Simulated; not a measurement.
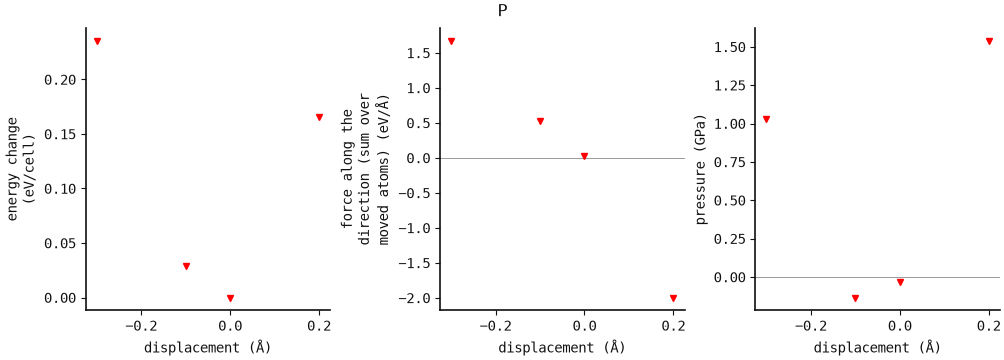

The picture above shows the energy change, force along the direction (sum over moved atoms) and pressure against displacement for P, space group Imma (No. 74).

The given structure:
```yaml
crystal:
  lattice:
    - [0.00000, -4.79315, 0.00000]
    - [-3.39127, 0.00000, 3.39234]
    - [-3.39127, 0.00000, -3.39234]
  atoms:
    - { symbol: P, position: [0.75000, 0.00869, 0.49131] }
    - { symbol: P, position: [0.25000, 0.50869, 0.49131] }
    - { symbol: P, position: [0.75000, 0.50869, 0.99131] }
    - { symbol: P, position: [0.25000, 0.00869, 0.99131] }
    - { symbol: P, position: [0.75000, 0.99131, 0.00869] }
    - { symbol: P, position: [0.25000, 0.49131, 0.00869] }
    - { symbol: P, position: [0.75000, 0.49131, 0.50869] }
    - { symbol: P, position: [0.25000, 0.99131, 0.50869] }
```

Computed with an electronic-structure code: one atom of a crystal moved along a line, all else fixed, by plane-wave density functional theory with PAW datasets, free energies less that of the undisturbed cell, pressure positive in compression; scalar-relativistic. Level: PBEsol with D3(BJ), no spin polarisation.

wave cutoff 420 eV; k mesh 12×12×12; occupations Gaussian; smearing width 0.15 eV; k shift (0, 0, 0) (mesh steps); start relaxed; moved atom 1; direction (0.732, 0, 0.6813) (Cartesian unit vector).

Q: Is the given structure stable along this path?

A: Yes: the energy rises on both sides of the starting structure, which is therefore a minimum along this path.

Q: Read off the course of the force along the direction (sum over moved atoms).

A: It falls from 1.67 eV/Å at displacement −0.3 Å to −2.00 eV/Å at 0.2 Å, and changes sign near 0.0 Å.

Q: What does the pressure do across the range?

A: It goes from 1.031 GPa at displacement −0.3 Å to 1.536 GPa at 0.2 Å, not monotonically, with a low of −0.134 GPa at −0.1 Å, and changes sign near −0.1 Å and 0.0 Å.

Run times: 4 of the runs behind this (PBEsol+D3(BJ) single point; inputs of 8 atoms) took 32 to 67 s of wall time each, on one thread of Intel Xeon 6975P-C (Granite Rapids). Launch command: `dft run input.yaml --threads 1 --pin off --max-ram 2560MiB --backend cpu --events-out ev --progress --plain --runs-dir out`. The hosts were shared, so the times are rough. The program was a development build.
